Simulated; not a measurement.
System: KMnF₃ (space group Pm-3m).

Computed with an electronic-structure code: third-order Birch-Murnaghan fit to density functional energies at scaled volumes of the given relaxed cell, shape and atoms relaxed at each volume (as far as symmetry leaves them free); energies count from the fitted minimum; plane waves with PAW datasets, Γ-centred k mesh. All runs: collinear spin.

occupations Gaussian; smearing width 0.02 eV.

Settings that differ: r2SCAN: wave cutoff 500 eV, k mesh 8×8×8; PBEsol: wave cutoff 420 eV, k mesh 6×6×6.

What does the calculation give for the pressure against volume, with one curve for each functional? The cases: r2SCAN; PBEsol.

The fitted equilibrium volumes, smallest first, are PBEsol 14.61, r2SCAN 14.68 Å³/atom. The fitted bulk moduli, smallest first, are PBEsol 69.5, r2SCAN 72.3 GPa. For r2SCAN, the pressure falls from 12.38 GPa at volume 12.918 Å³/atom to −5.54 GPa at 16.147 Å³/atom, and changes sign near 14.68 Å³/atom. For PBEsol, the pressure falls from 11.89 GPa at volume 12.867 Å³/atom to −5.32 GPa at 16.084 Å³/atom, and changes sign near 14.61 Å³/atom.

r2SCAN:
```tsv
volume (Å³/atom)	pressure (GPa)
12.918	12.38
13.358	8.45
13.799	5.13
14.239	2.34
14.679	-0.02
15.120	-2.01
15.560	-3.70
16.147	-5.54
```

PBEsol:
```tsv
volume (Å³/atom)	pressure (GPa)
12.867	11.89
13.306	8.10
13.744	4.91
14.183	2.23
14.622	-0.04
15.060	-1.95
15.499	-3.56
16.084	-5.32
```

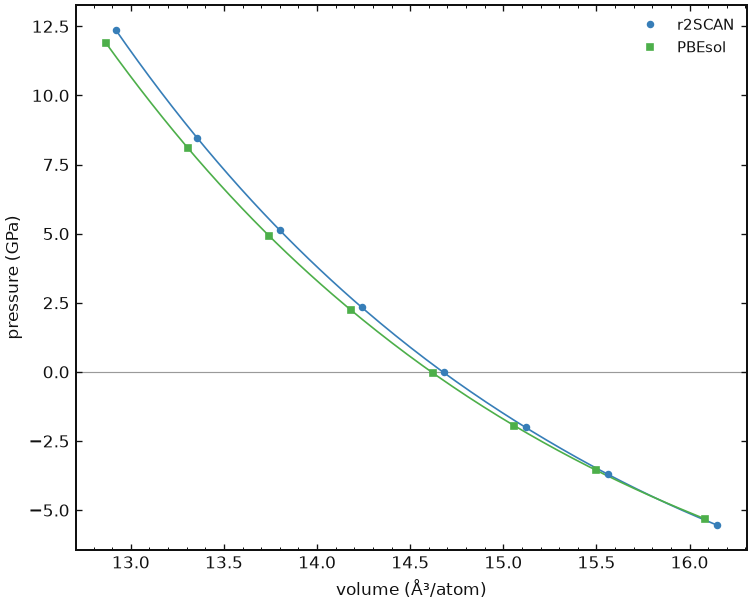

Caveats: another magnetic order may lie lower; state may not be the lowest (r2SCAN).

Wall times with 5 atoms in the input, where recorded: PBEsol single point (7 runs), 5.3 to 8.1 s each on 1 to 2 threads; PBEsol cell relaxation, 14 s on 2 threads; r2SCAN single point (7 runs), 27 to 76 s each on one thread; r2SCAN cell relaxation, 1.9 min on one thread. They ran on various AMD EPYC, Arm Neoverse and Intel Xeon processors. This isn't a like-for-like benchmark. The hosts were shared with other jobs. The program was a development build.
